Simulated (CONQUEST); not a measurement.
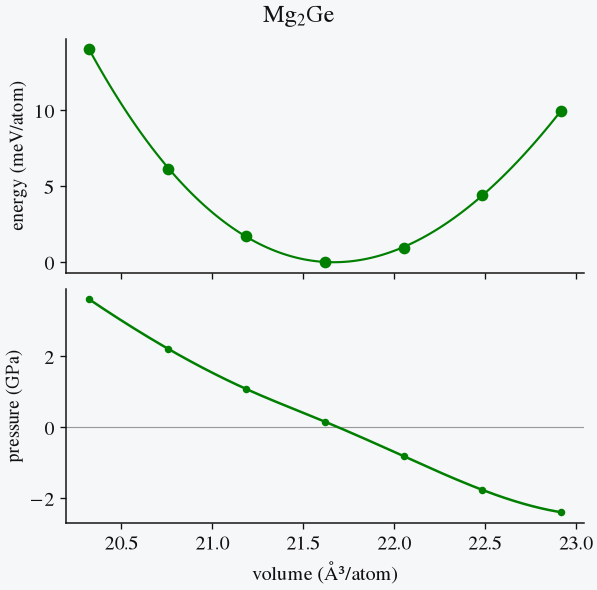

Figure. Energy and pressure against volume for Mg₂Ge, space group Fm-3m (No. 225).

A third-order Birch–Murnaghan fit gives V0 = 21.67 Å³/atom, B0 = 48.5 GPa and B′ = 3.8. The energy is 14.02 meV/atom at volume 20.32 Å³/atom and 9.96 meV/atom at 22.92 Å³/atom; the lowest computed point is at volume 21.62 Å³/atom (0.04 meV/atom), and no other minimum shows. The pressure falls from 3.61 GPa at volume 20.32 Å³/atom to −2.39 GPa at 22.92 Å³/atom, and changes sign near 21.69 Å³/atom.

How it was computed, with CONQUEST 1.3: DFT in numerical atomic orbitals with pseudopotentials, no spin polarisation; energies at scaled volumes of the given cell, shape and fractions fixed, counted from the fit's minimum, third-order Birch-Murnaghan fit. Level: LDA.

```csv
setting,value
k mesh,6×6×4
occupations,Fermi–Dirac
smearing width,0.05 eV
potentials,PseudoDojo NC LDA
program settings,"basis DZP, grid points 48,48,60"
```

Cell as given: a = 4.510 Å, b = 4.510 Å, c = 6.378 Å, α = 90.00°, β = 90.00°, γ = 90.00°; 6 atoms.

Timing: the LDA equation of state behind this needed 16 min on one thread of AMD EPYC 7R43 (Zen 3). The host was shared, so the time is rough.
